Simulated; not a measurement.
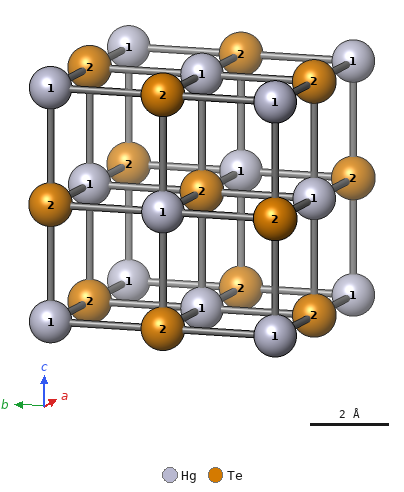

The structure (ball-and-stick view of the cell 4 times as large as that of the calculation, set on its symmetry axes, seen at an oblique angle; atoms are numbered from 1 in the order of the input). Near neighbours in the crystal (not all of them lie inside the picture): Hg has 6 Te at 3.08 Å; Te has 6 Hg at 3.08 Å.

HgTe: single-point calculation

- system: HgTe (Fm-3m, 2 atoms in the cell)
- method: DFT, r2SCAN, plane waves, PAW, no spin polarisation

The structure derives from an entry of the Crystallography Open Database. Some settings of this run were made unusual or wrong on purpose. Figures and captions count atoms from 1; the log counts them from 0 in places.

What the program printed:
```
Engine: dft, x86_64-unknown-linux-gnu
Pseudopotentials: kind: paw
Pseudopotential: Hg, paw, valence charge 20, recommended cutoff 500 eV (meta_gga), Hg.paw
Pseudopotential: Te, paw, valence charge 16, recommended cutoff 500 eV (meta_gga), Te.paw
Functional definition: r2SCAN
  parameter k0 = 0.174
  parameter k1 = 0.065
  parameter a1 = 4.9479
  exchange = r2scan_x(k0 = k0, k1 = k1, a1 = a1)
  correlation = r2scan_c
Crystal: 2 atoms, lattice volume = 58.278 Å³
Basis set: ecut = 500 eV, 1459 PW (Γ), exchange–correlation on 128×128×128 points (64 copies of the dense FFT grid, shifted against one another)
Bands: 22, of which v1, the nominal top of the filled ones, is band 18 counted from 1 (17 counted from 0)
Symmetry: 48 space group operations
Space group: Fm-3m (ITA 225), of the structure as read, at distance tolerance 3.9e-5 Å
k-points: 72 of 1728
Non-local potential: Hg, projectors of the file, l = 0: 3, l = 1: 2, l = 2: 2, l = 3: 1
Non-local potential: Te, projectors of the file, l = 0: 2, l = 1: 2, l = 2: 2, l = 3: 2
PAW form: soft (Blöchl's): semilocal exchange-correlation on the pseudo side does not see the compensation charge
PAW frozen core: Hg, regenerated for the run's functional (the file was generated under x = pbe(κ = 0.804, μ = 0.2195149727645171), c = pbe(β = 0.06672455060314922))
PAW frozen core: Te, regenerated for the run's functional (the file was generated under x = pbe(κ = 0.804, μ = 0.2195149727645171), c = pbe(β = 0.06672455060314922))
PAW one-centre angular grid: Hg, 590 points (default); XC on 160 Gauss nodes
PAW one-centre angular grid: Te, 590 points (default); XC on 160 Gauss nodes
Initial density: superposition of atomic densities (neutral atoms: chi_scale 0, normalization atom), corrected by the library's trained network
Initial wavefunctions: pseudopotential atomic-orbital guess
Functional: x = r2scan, c = r2scan; τ floored in thin density (d = 2e-4 eV/Å³)
SCF iter   1: F=—  HF=-20822.544906 eV  |F-HF|=—  |Δ(HF+E_count)|=         —  Δρ=8.96e-3  dr2=3.01e-2  dr2_τ=1.67e-2  ethr=1.77e-3  ⟨swp⟩=5.0  Hψ=6119  notcnv=0  defer=128
preconditioner: auto → none  [insulator: Δε(μ)=0.011 eV  Ē_g=11.098 eV  n_scr=14 (ndim 8)  ℏωp=20.6 eV  f_vac=0.031  ε∞_Penn≈4.5]
SCF iter   2: F=—  HF=-20822.545509 eV  |F-HF|=—  |Δ(HF+E_count)|=   6.03e-4  Δρ=3.61e-3  dr2=2.77e-3  dr2_τ=9.69e-4  ethr=8.36e-5  ⟨swp⟩=2.2  Hψ=2935  notcnv=0  defer=142
SCF iter   3: F=—  HF=-20822.546630 eV  |F-HF|=—  |Δ(HF+E_count)|=   1.12e-3  Δρ=1.18e-3  dr2=3.39e-4  dr2_τ=2.47e-5  ethr=7.70e-6  ⟨swp⟩=2.8  Hψ=2876  notcnv=0  defer=142
SCF iter   4: F=—  HF=-20822.546761 eV  |F-HF|=—  |Δ(HF+E_count)|=   1.31e-4  Δρ=1.24e-4  dr2=3.92e-6  dr2_τ=3.10e-7  ethr=9.43e-7  ⟨swp⟩=2.0  Hψ=2376  notcnv=0  defer=142
SCF iter   5: F=—  HF=-20822.546760 eV  |F-HF|=—  |Δ(HF+E_count)|=   1.07e-6  Δρ=2.21e-5  dr2=2.26e-7  dr2_τ=2.21e-8  ethr=1.09e-8  ⟨swp⟩=2.0  Hψ=2883  notcnv=0  defer=87
SCF iter   6: F=—  HF=-20822.546760 eV  |F-HF|=—  |Δ(HF+E_count)|=   4.63e-8  Δρ=1.43e-5  dr2=2.12e-7  dr2_τ=2.16e-8  ethr=2.78e-10  ⟨swp⟩=7.5  Hψ=7928  notcnv=0
SCF iter   7: F=-20822.546760 eV  HF=-20822.546760 eV  |F-HF|=3.64e-10  |Δ(HF+E_count)|=   6.96e-8  Δρ=1.78e-6  dr2=1.18e-9  dr2_τ=1.70e-10  ethr=2.78e-10  ⟨swp⟩=3.0  Hψ=6114  notcnv=0
WARN: a fill by count may have filled part of one level: at k-index 42 the highest filled band, 8.244150 eV, and the lowest empty band, 8.244150 eV, stand 3.553e-15 eV apart, within the solve's uncertainty, 3.162e-4 eV. If they are one level, whatever splits it, however little, can move the result. A smearing (`scf.occupations.method` with a `width`) well over the split that the run's distortions make, where the deck can take one, can fill the level evenly. On an open shell (a free atom, a radical) an even fill, a smearing's or one that the run's symmetry operations hold, can lie tenths of an eV above a state that splits the level, and an energy difference taken against it is then off by as much. To look for that state on an open shell, re-run with `crystal.symmetry.detect: false`, without `crystal.symmetry.time_reversal: true` (on a non-collinear deck from a starting moment too), where the deck allows it, and compare the energies; that run can end on one of several states, or fail to converge. If the gap is true, a tighter SCF threshold (`scf.convergence.dr2_threshold`, or `saddle.dr2_threshold`, `phonons.dr2_threshold` by `fd` or `hamiltonian.hubbard.lr.dr2_threshold` where that key governs the SCF) lowers that uncertainty; where it stays it is the eigensolver's: a larger `scf.n_extra_bands` or, on support functions, `scf.eigensolver.kind: davidson` lowers it. See `scf.occupations.method`, Limitations, in the input reference
SCF 1 converged in 7 iterations: F = -20822.546760 eV  dr2 = 1.18e-9
  greatest PAW one-centre occupation: 1.001 electrons in one spin orbital (limit 2), on the Hg atom at site 0 (counted from 0), in its partial waves of l = 0
SCF converged after 7 iterations
Free energy (F): -20822.546760 eV
Harris-Foulkes:  -20822.546760 eV  (|F-HF|=3.64e-10)
Internal energy: -20822.546760 eV  (E = F + TS)
E sigma→0 (E₀):  -20822.546760 eV
Fermi energy:    10.732942 eV
--- Per-component energies (eV) ---
  E_band       = -725.837639
  E_kinetic    = 782.803602
  E_local      = -4062.415796  (includes V_loc(G=0)·N_el)
  E_nonlocal   = -235.159468
  E_hartree    = 2007.027026
  E_xc         = -322.302726
  E_vxc        = -399.759492  (∫ρ·V_xc dr)
  E_paw        = -14658.188987  (= ΣΔE_a)
  E_vpaw       = -851.999107  (= ΣTr[D̂ρ^β])
  E_aug_tail   = 0.000334  (compensation charges beyond the density's cutoff)
  E_vtau       = 26.638549  (kinetic-family band-sum trace: ∫τ·v_τ [+ j·A + Jᵃ·Aᵃ] dr)
  E_ewald      = -4334.446673
  E_core_change = 0.135928  (= ΣΔE_core)
  E_smearing   = -0.000000  (= −TS)
  E_closure    = 0.000000  (closes the sum)
  Σ components = -20822.546760   (vs F -20822.546760, Δ=0.00e0)
--- Forces (eV/Å), atoms counted from 1 ---
  atom   1  Hg    -0.00000000    -0.00000000     0.00000000
  atom   2  Te     0.00000000    -0.00000000     0.00000000
  max |Σ_I F_I| component: 2.29e-29 eV/Å
--- Stress (GPa, compression-positive) ---
       -0.371908       0.000000      -0.000000
        0.000000      -0.371908       0.000000
       -0.000000       0.000000      -0.371908
  P = ⅓ Tr σ = -0.3719 GPa (-3.719 kbar)
--- Band table (eV; the first three rows and the last of 72) ---
  k-point 0: bands = ["-106.5690", "-54.4204", "-54.4204", "-54.4204", "-26.7742", "-26.7742", "-26.7692", "-26.7692", "-26.7692", "-1.7385", "3.4745", "3.4745", "3.5296", "3.5296", "3.5296", "9.7418", "9.7709", "9.7709", "9.7709", "18.5895", "18.5895", "18.5895"]
  k-point 1: bands = ["-106.5690", "-54.4204", "-54.4204", "-54.4204", "-26.7741", "-26.7741", "-26.7691", "-26.7691", "-26.7691", "-1.6775", "3.4531", "3.4531", "3.5231", "3.5371", "3.5371", "8.5611", "9.8257", "9.8257", "10.9159", "17.5395", "18.0174", "18.0174"]
  k-point 2: bands = ["-106.5689", "-54.4205", "-54.4204", "-54.4204", "-26.7740", "-26.7740", "-26.7690", "-26.7689", "-26.7689", "-1.5009", "3.3909", "3.3909", "3.5008", "3.5630", "3.5630", "7.4064", "9.9794", "9.9794", "11.9484", "16.4508", "17.1161", "17.1161"]
  k-point 71: bands = ["-106.5690", "-54.4206", "-54.4206", "-54.4206", "-26.7744", "-26.7734", "-26.7685", "-26.7685", "-26.7673", "-0.5689", "3.2740", "3.5241", "3.5241", "3.7463", "4.2208", "6.2068", "7.2408", "7.2408", "12.3278", "15.5939", "17.6487", "17.6487"]
```

The run was set up as follows.

Input file:
```yaml
crystal:
  lattice:
    - [0.0, 3.0772154929, 3.0772154929]
    - [3.0772154929, 0.0, 3.0772154929]
    - [3.0772154929, 3.0772154929, 0.0]
  atoms:
    - { symbol: Hg, position: [0.0, 0.0, 0.0] }
    - { symbol: Te, position: [0.5, 0.5, 0.5] }
basis:
  ecutwfc: 500
kpoints:
  mp_grid: { grid: [12, 12, 12] }
hamiltonian:
  xc: r2scan
scf:
  occupations: { method: fixed }
  max_iter: 75
output:
  forces: true
  eigenvalues: true
  stress: true
```

Launch command:
```bash
dft run input.yaml --threads 1 --pin off --max-ram 2560MiB --backend cpu --events-out ev --progress --plain --runs-dir out
```

What the run reported:

```tsv
quantity	value
outcome	converged
space group (tolerance 0.01 Å)	Fm-3m (225)
electrons treated	36
free energy	−20822.5468 eV
Fermi energy	10.733 eV
gap on the k-point mesh	none (metallic)
pressure	−0.37 GPa
largest force (length of the vector)	under 0.001 eV/Å
hardware	1 thread of Intel Xeon @ 2.50GHz (Skylake/Cascade Lake), 189 GiB of memory available, shared host
wall time	29 s
peak memory	0.55 GiB
```

The input was spoiled on purpose: fixed occupations whatever the gap (`scf.occupations`). Fixed occupations are valid only where a gap stays open. The program still converged, but the numbers can't be taken as results for the intended system. Notes on the run: filled and empty bands overlap.
